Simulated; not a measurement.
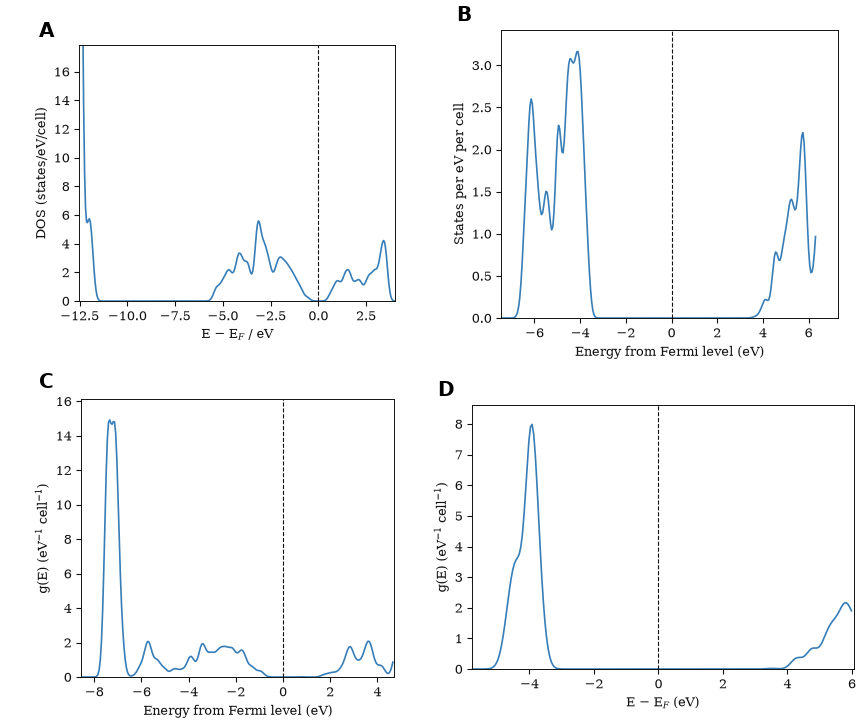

Four computed total densities of states (energies from the Fermi level, put mid-gap where there is a gap; curves built from the levels of the k mesh are broadened by Gaussians of 0.3 to 0.4 eV).

> Match each plot to its system.
1. LiCl, space group Fm-3m (No. 225), 2 atoms in the cell; r2SCAN, the program
2. KCl, space group Fm-3m, 2 atoms in the cell, hydrostatic strain −4.3%; HSE06, the program
3. ZnSe, space group I-4m2 (No. 119), 2 atoms in the cell, biaxial (xy) strain −2.7%; PBE, the program
4. HfS2, space group P-1 (No. 2), 3 atoms in the cell, shear (xy) strain −0.8%; PBE, the program

A is 4 (HfS2: gap 1.0 eV, 3 atoms in the cell); B is 1 (LiCl: gap 7.3 eV, 2 atoms in the cell); C is 3 (ZnSe: gap 1.5 eV, 2 atoms in the cell); D is 2 (KCl: gap 7.0 eV, 2 atoms in the cell).

Run times: 4 timed runs behind this (inputs of 2 to 3 atoms) took 0.79 to 29 s of wall time each, on 4 threads of various AMD EPYC and Arm Neoverse processors. The hosts were shared, so the times are rough. The program was a development build.
